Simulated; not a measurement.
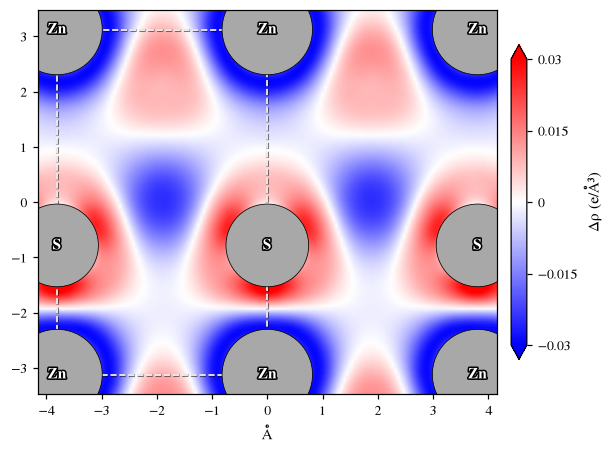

ZnS. Difference of the valence pseudo-densities of two functionals at the same geometry, on the (010) plane of the calculation cell: HF less HSE06.

Both computed with an electronic-structure code (plane waves, PAW), on the same k-point mesh. Grey discs cover the atomic cores.

### Where does the change of functional move the electrons?

Against HSE06, HF gives less density around Zn (−0.028 e/Å³ on average at 1.0 Å from the nucleus) and more density around S (+0.018 e/Å³ on average at 0.9 Å from the nucleus).

Of two timed runs behind this, the shorter needed 90 s of wall time and the longer 1.7 min, on one NVIDIA H100 GPU, with 2 threads of AMD EPYC 7R13 (Zen 3). Shared hosts; development build.
